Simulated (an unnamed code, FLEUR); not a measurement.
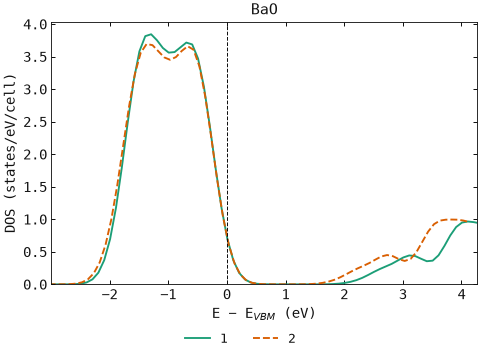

Total densities of states of rocksalt BaO, space group Fm-3m (No. 225), 2 atoms in the primitive cell (cubic a = 5.500 Å), by two methods on the same cell. The DOS curves are built from the levels of the k mesh with Gaussians 0.55 eV wide, which also blur the band edges; ripples of that width can come from the mesh. Each is counted from its own valence-band top.

Q: Which curve is which? The methods: LDA (unnamed-code LAPW), SCAN (FLEUR).

A: 1 is SCAN (FLEUR); 2 is LDA (unnamed-code LAPW). SCAN (FLEUR) gives a gap of 2.22 eV and LDA (unnamed-code LAPW) gives a gap of 1.83 eV.

Settings. SCAN (FLEUR): all-electron, no spin polarisation, no spin-orbit coupling, 8×8×8 k mesh, Fermi-Dirac smearing of 0.05 eV (FLEUR MaX-R8.1 (later development tree)). LDA (unnamed-code LAPW): all-electron LAPW, no spin polarisation, no spin-orbit coupling, 8×8×8 k mesh, Fermi-Dirac smearing of 0.05 eV (unnamed code).

Gaps are the smallest over all k points computed. The two runs differ in program as well. Spin-orbit coupling is left out, which matters for Ba. LDA, GGA and most meta-GGA functionals understate gaps. SCAN (FLEUR): the meta-GGA is that of a development version, with a GGA for the radial functions and cores and without core tails.

Wall times with 2 atoms in the input: LDA band structure in the unnamed code, 6.1 s on one thread of Intel Xeon 6975P-C (Granite Rapids). Time covers all that its run computed. The hosts were shared, and the unnamed code was a development build.
